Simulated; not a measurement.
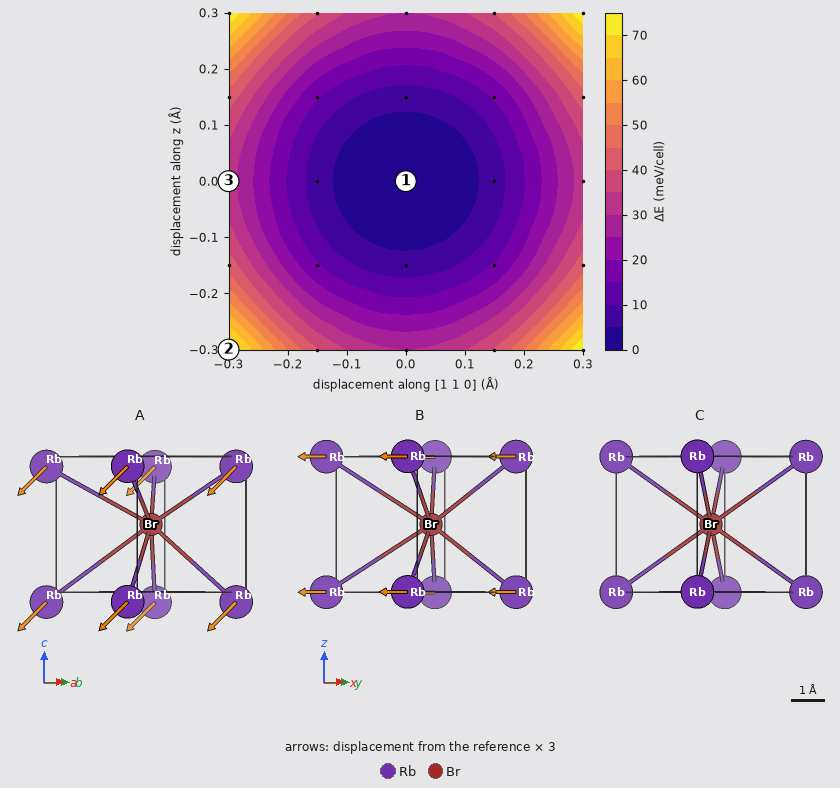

A scan of crystalline RbBr (Pm-3m): the Rb atom (one in each cell of 2 atoms) is moved over the plane of the Cartesian directions [1 1 0] and z, all else fixed. The map is interpolated between the computed points (dots). The frames are shuffled; each belongs to one numbered point. A ball-and-stick model of the cell of the calculation, seen nearly along the normal of the scanned plane. Orange arrows: displacements from the reference.

Computed with an electronic-structure code, DFT PBEsol, scalar-relativistic, plane waves, PAW. (plane-wave cutoff 420 eV; k-point mesh 6 × 6 × 6; occupations gaussian; smearing width 0.05 eV; no spin polarisation). Energies (free energies at the smearing named) are counted from the cell as listed in its source, which wasn't relaxed.

Question: Which frame belongs to which numbered point?

Answer: Point 1 is frame C, at (0.00, 0.00) and 0.0 meV/cell; 2 is frame A, at (−0.30, −0.30) and 74.3 meV/cell; 3 is frame B, at (−0.30, 0.00) and 32.5 meV/cell. In pairs of (displacement along [1 1 0] (Å); displacement along z (Å)): the lowest computed point lies at (0.00, 0.00) (0.0 meV/cell), the highest at (−0.30, −0.30), (0.30, 0.30), (0.30, −0.30), (−0.30, 0.30) (74.3 meV/cell).  Over the ranges scanned the energy rises by about as much along both axes.

Timing: 9 of the runs behind this (PBEsol single point; inputs of 2 atoms) needed 1.4 to 6.1 s of wall time each (median 4.7 s), on one thread (processor not recorded). Launch command: `dft run input.yaml --threads 1 --pin off --max-ram 1228MiB --backend cpu --events-out ev --progress --plain --runs-dir out`. The program was a development build.
